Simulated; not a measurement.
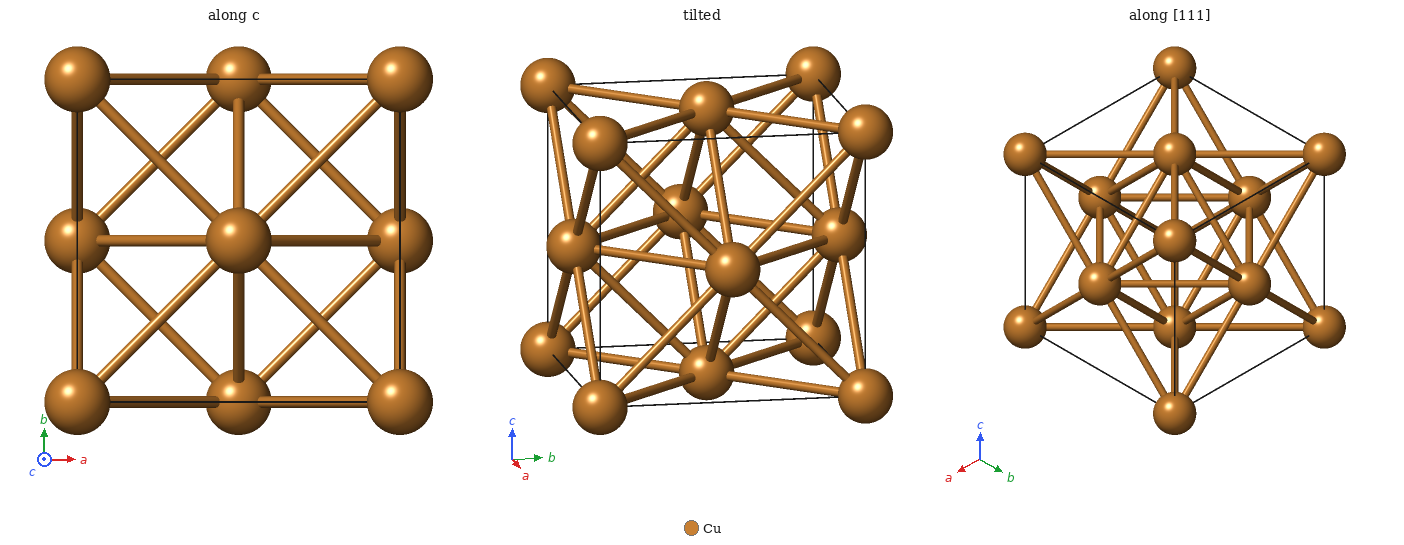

Shown here is a ball-and-stick view of the crystal, taken along the c axis, slightly off an axis and along [111]. The conventional unit cell is drawn as a box.

The element is copper. The structure has Fm-3m (No. 225) symmetry and a face-centred cubic lattice. It belongs to the family called face-centred cubic (Cu type). The cell holds four atoms. Each Cu has twelve Cu in a cuboctahedral arrangement. The bonds build a three-dimensional framework.

The cell started as a structure based on an entry of the Crystallography Open Database. It is drawn as it came out of a relaxation with DFT PBE, scalar-relativistic, plane waves, PAW.

Time and hardware: the PBE cell relaxation behind this took 3.3 s (wall time) on 2 threads of Arm Neoverse V2, with a peak memory of 0.29 GiB. The host was shared, and the program was a development build.
